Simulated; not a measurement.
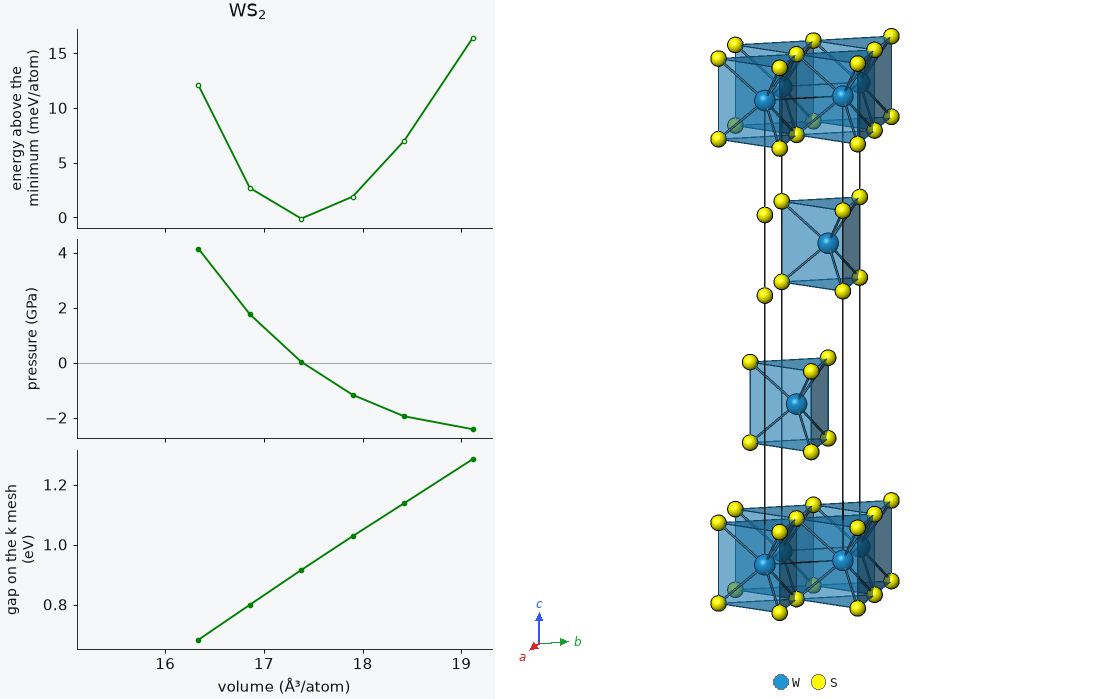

The plot gives the computed energy above the minimum, pressure and gap on the k mesh against volume for WS₂, space group R3m (No. 160). The conventional cell is drawn beside the plot.

The given structure:
```cif
data_structure
_symmetry_space_group_name_H-M 'P 1'
_symmetry_Int_Tables_number 1
_cell_length_a 6.3084
_cell_length_b 6.3084
_cell_length_c 6.3084
_cell_angle_alpha 28.983
_cell_angle_beta 28.983
_cell_angle_gamma 28.983
_cell_volume 52.13
loop_
_atom_site_label
_atom_site_type_symbol
_atom_site_fract_x
_atom_site_fract_y
_atom_site_fract_z
_atom_site_occupancy
W1 W 0.00066 0.00066 0.00066 1
S1 S 0.24722 0.24722 0.24722 1
S2 S 0.42082 0.42082 0.42082 1
```

How it was computed, with an electronic-structure code: third-order Birch-Murnaghan fit to density functional energies at scaled volumes of the given relaxed cell, shape and atoms relaxed at each volume (as far as symmetry leaves them free); energies count from the fitted minimum; plane waves with PAW datasets, Γ-centred k mesh. Level: PBE with D3(BJ), no spin polarisation.

| setting | value |
| --- | --- |
| wave cutoff | 420 eV |
| k mesh | 12×12×12 |
| occupations | Gaussian |
| smearing width | 0.02 eV |

The points at volume 15.293 Å³/atom and 15.814 Å³/atom are left out of the plot. What values does the calculation give there?

```tsv
volume (Å³/atom)	energy above the minimum (meV/atom)	pressure (GPa)	gap on the k mesh (eV)
15.293	60.7	11.37	0.426
15.814	30.5	7.32	0.559
```

Note: a crossing between the sampled k points may be missed; pressure derivative unusual.

Wall time of the runs with 3 atoms in the input, where recorded: PBE+D3(BJ) cell relaxation, 29 s; PBE+D3(BJ) fixed-volume relaxation (7 runs), 33 to 52 s each. They ran on one thread of AMD EPYC 9R45 (Zen 5). Launch command: `dft run input.yaml --threads 1 --pin off --max-ram 2560MiB --backend cpu --events-out ev --progress --plain --runs-dir out`. This isn't a like-for-like benchmark. The hosts were shared, so the times are rough. The program was a development build.
